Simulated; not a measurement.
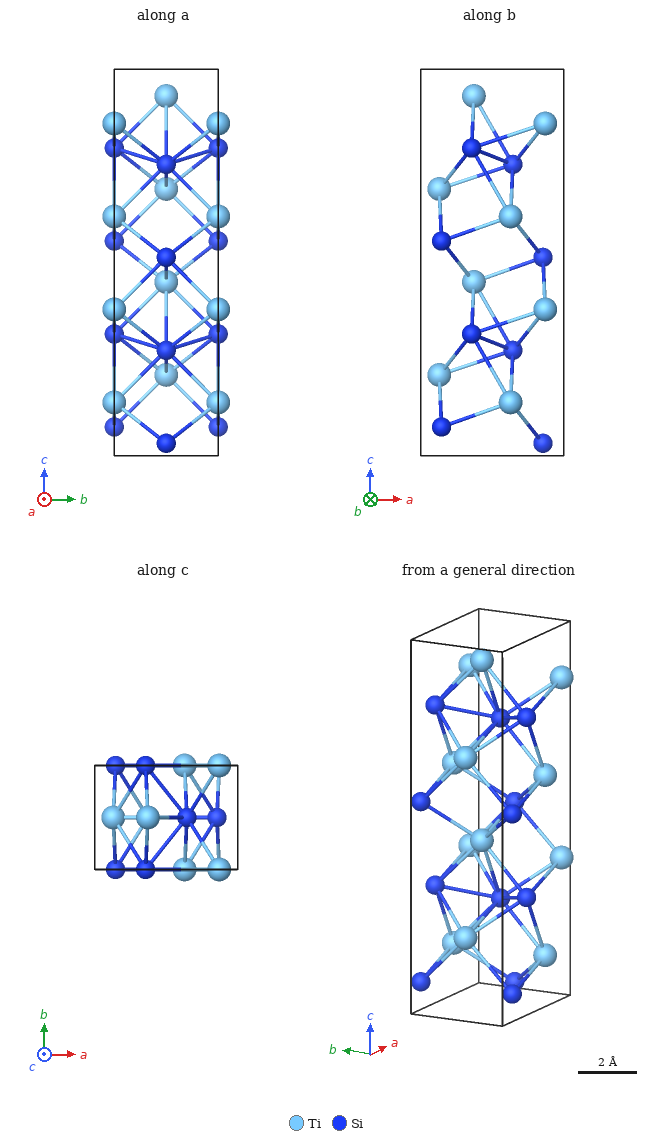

An orthographic ball-and-stick view of the structure, along the a axis, along the b axis, along the c axis and from a general direction. The wireframe shows the conventional unit cell.

A stick is drawn for Si–Si up to 2.58 Å, Si–Ti up to 3.23 Å (cut-off distances).

### Read off the composition.

TiSi. The cell holds 8 Ti, 8 Si, counting shared atoms by their share.

### Which Bravais lattice does it have?

Primitive monoclinic.

### Identify the space group.

Pm (No. 6).

Provenance: a structure listed in the Materials Project. The crystal was then opened or pressed together across a cut. It was set up as input for a calculation with the program.

Time and hardware: the r2SCAN single point behind this was stopped at its time limit after 6.5 min of wall time on 2 threads of AMD EPYC (Zen 3). Shared host; development build.
